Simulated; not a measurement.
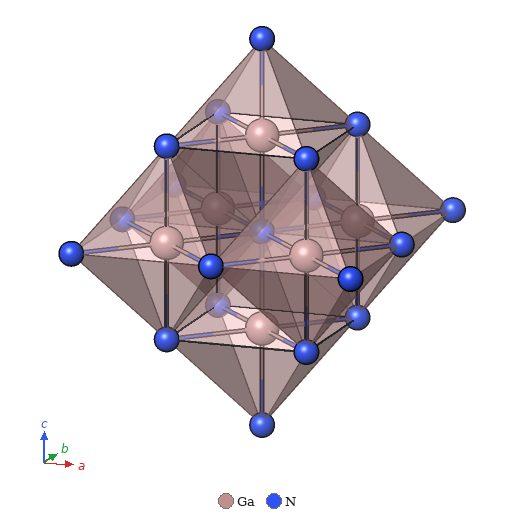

Drawn in the polyhedral manner and seen slightly off an axis. The frame is the conventional unit cell; atoms at its boundary are shown with their periodic copies. A few atoms beyond the faces are included.

GaN, space group I4/mmm (No. 139), a = 2.982 Å, b = 2.982 Å, c = 3.994 Å, α = 90.00°, β = 90.00°, γ = 90.00°. Provenance: a structure based on an entry of the Crystallography Open Database. The cell was then strained or its atoms displaced on purpose. It was the input of a calculation with the program.

This one geometry was computed with an electronic-structure code (DFT, plane waves, PAW) at three levels of theory: r2SCAN, HSE06 and PBE. It was relaxed with r2SCAN and then strained.

Question: Which level gives the highest pressure at this volume, and what does that say about its equilibrium volume?

Answer: Highest: PBE (24.8 GPa), which points to the largest equilibrium volume. Lowest, with the smallest volume: HSE06 (15.0 GPa). Levels within 0.5 GPa of each other can't be told apart.

Question: How does the band gap change with the level of theory?

Answer: PBE: a gap of 0.63 eV, indirect; r2SCAN: a gap of 1.18 eV, indirect; HSE06: a gap of 1.95 eV, indirect.

Question: Collect the results in a table.

Answer:
| level | cutoff (eV) | k-mesh of the run's cell | gap (eV) | pressure (GPa) |
| --- | --- | --- | --- | --- |
| r2SCAN | 500 | 10×10×10 | 1.18 | 16.4 |
| HSE06 | 420 | 8×8×8 | 1.95 | 15.0 |
| PBE | 420 | 10×10×10 | 0.63 | 24.8 |

Gaps are taken on the k-mesh, the band path or extra points of each run.

Wall times with 2 atoms in the input: PBE single point, 0.67 s; r2SCAN single point, 1.5 s; HSE06 single point, 27 s. They ran on 4 threads of Arm Neoverse V1. Launch command: `dft run input.yaml --threads 4 --pin off --max-ram 4608MiB --backend cpu --events-out ev --progress --plain --runs-dir out`. Each time covers all that its run computed. The hosts were shared, and the program was a development build.
